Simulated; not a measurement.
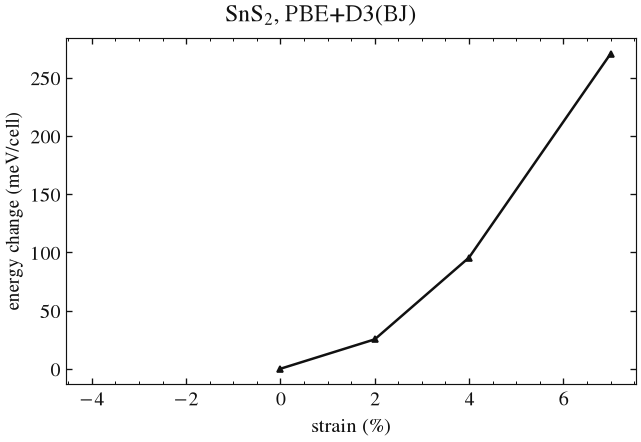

Plotted: energy change against strain for SnS₂ (a slab or sheet, periodic in two directions).

Starting cell:
```
CELL_PARAMETERS angstrom
3.66460 0.00000 0.00000
-1.83230 3.17370 0.00000
0.00000 0.00000 31.91550
ATOMIC_POSITIONS crystal
S 0.00000 0.00000 0.45351
Sn 0.33333 0.66667 0.50000
S 0.66667 0.33333 0.54652
```

Computed with an electronic-structure code: a free-standing sheet under strain in its plane, atoms relaxed at each strain, energy counts from the given unstrained cell, the sheet is isolated along c, plane waves with PAW datasets, Γ-centred k mesh. Level: PBE with D3(BJ), no spin polarisation.

wave cutoff 420 eV; k mesh 9×9×1; occupations Gaussian; smearing width 0.02 eV; boundary isolated; strain kind biaxial.

The points at strain −4 % and −2 % are left out of the plot. What values does the calculation give there?

```json
{"strain (%)": "-4", "energy change (meV/cell)": "116"}
{"strain (%)": "-2", "energy change (meV/cell)": "28"}
```

Caveats: odd k mesh can miss points on the zone edge; structure snapped to symmetry.

Wall-clock times with 3 atoms in the input: PBE+D3(BJ) cell relaxation, 44 s on 2 threads of Arm Neoverse V1; PBE+D3(BJ) relaxation (5 runs), 40 to 67 s each on one thread (processor not recorded). The times give a sense of scale, and aren't a controlled comparison. Some hosts were shared with other jobs. The program was a development build.
